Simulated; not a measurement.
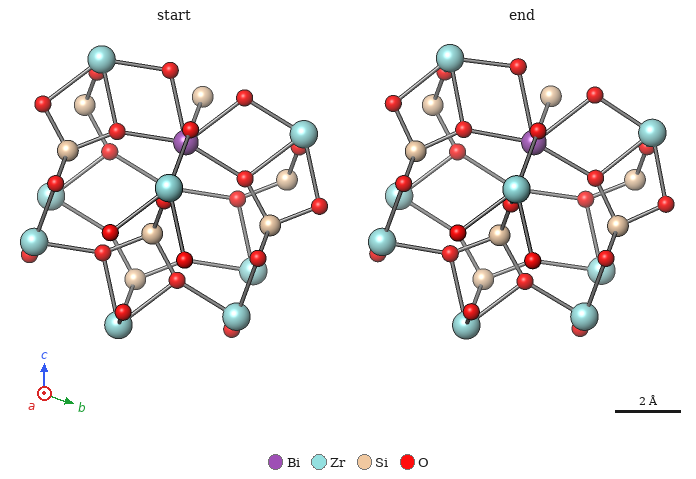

The structure of a defect cell of composition Zr5Si6BiO24 before (left) and after (right) a relaxation, at one scale.

Style: ball-and-stick. Shown: the atoms within 5.0 Å of the atom that moves most (axes of the cell of the calculation), along the a axis.

The calculation used DFT PBE, scalar-relativistic, plane waves, PAW. (plane-wave cutoff 420 eV; k-point mesh 2 × 2 × 2; occupations gaussian; smearing width 0.02 eV; collinear spin; atoms relaxed in a fixed cell; force threshold 0.03 eV/Å; at most 40 steps)

### What changed between the two?

The largest moves, 0.11 Å, are those of O atoms. By element the largest moves are O 0.11 Å, Si 0.05 Å, Zr 0.04 Å. Bi stays in place. The cell stays as it was. Some distances before and after: Bi–O 2.283 → 2.393 Å, Bi–O 2.153 → 2.209 Å, O–Zr 2.283 → 2.249 Å, O–Zr 2.153 → 2.128 Å. Among the angles between lasting bonds that change: O–Si–O 97.0° → 90.7°, O–Si–O 97.0° → 101.6°, Bi–O–Si 149.7° → 145.2°. The energy falls by 0.538 eV per cell of the calculation in 5 geometry steps. Largest force component: 1.9 eV/Å at the start, 0.009 eV/Å at the end.

Limits of the set-up: the k-point mesh is coarse for a cell with partly filled bands; the periodic images lie only 6.7 Å apart, so the values are limited by the cell's size.

Cost: the PBE relaxation behind this (36 atoms in its input) took 42 s of wall time on 8 threads of Arm Neoverse V2, with a peak memory of 2.2 GiB. Launch command: `dft run input.yaml --threads 8 --pin off --max-ram 16384MiB --backend cpu --events-out ev --progress --plain --runs-dir out`. The host was shared, and the program was a development build.
